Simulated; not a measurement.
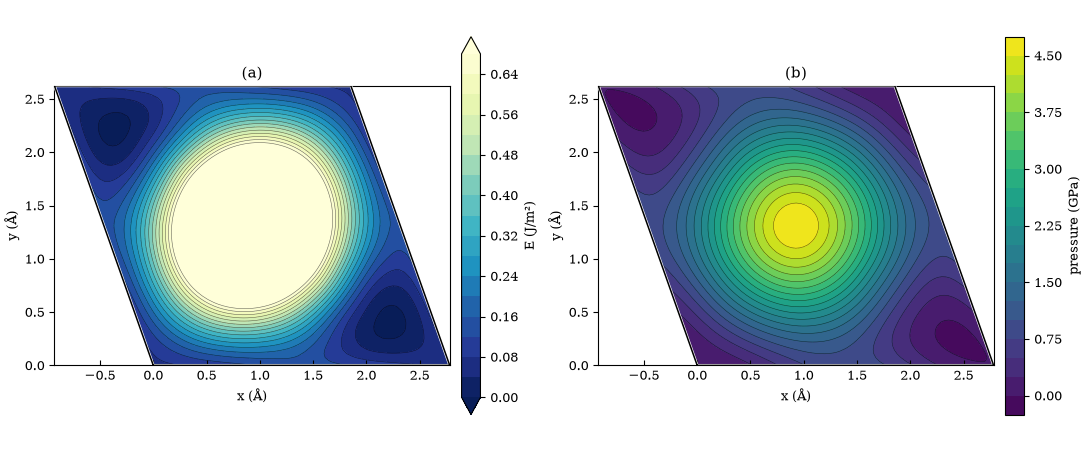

Al (Im-3m, No. 229; 4 atoms in the cell). Gamma surface: rigid slide across a plane, one fault a cell; the plane is (0 1 1) of the conventional cell. Places are given modulo a cell vector. The map is drawn in real space over the plane of the slide. Nothing is relaxed (rigid halves, spacing across the cut fixed). The scan uses a 10 × 10 grid; 31 points were computed and 69 follow by symmetry. Energies are in J/m², from the lowest grid point. Theory: DFT PBEsol, scalar-relativistic, plane waves, PAW. Settings: cutoff 420 eV, k-mesh 16×16×5 in the order of the run's cell vectors, gaussian smearing 0.15 eV, no spin polarisation.

Panel (a) is the energy and panel (b) the computed pressure on the same grid.

In the figure: filled contours, the outline of one cell of the plane, one colour for all values above the top of the scale. Between grid points the surface is interpolated.

How does the pressure vary over the map, and what is it at the lowest grid point?

Answer. It runs from −0.07 GPa at (1/10, 9/10) of the cell vectors to 4.74 GPa at (5/10, 5/10) of the cell vectors. At the lowest grid point, (1/10, 8/10) of the cell vectors, it is 0.09 GPa.

PAW datasets: the set soft_1.

Time and hardware: the run behind this (4 atoms in its input) took 14 min of wall time on 2 threads of Arm Neoverse N1. Command: `dft run input.yaml --threads 2 --pin off --max-ram 4096MiB --backend cpu --events-out ev --progress --plain --runs-dir out`. The host was shared, so the time is rough. The program was a development build.
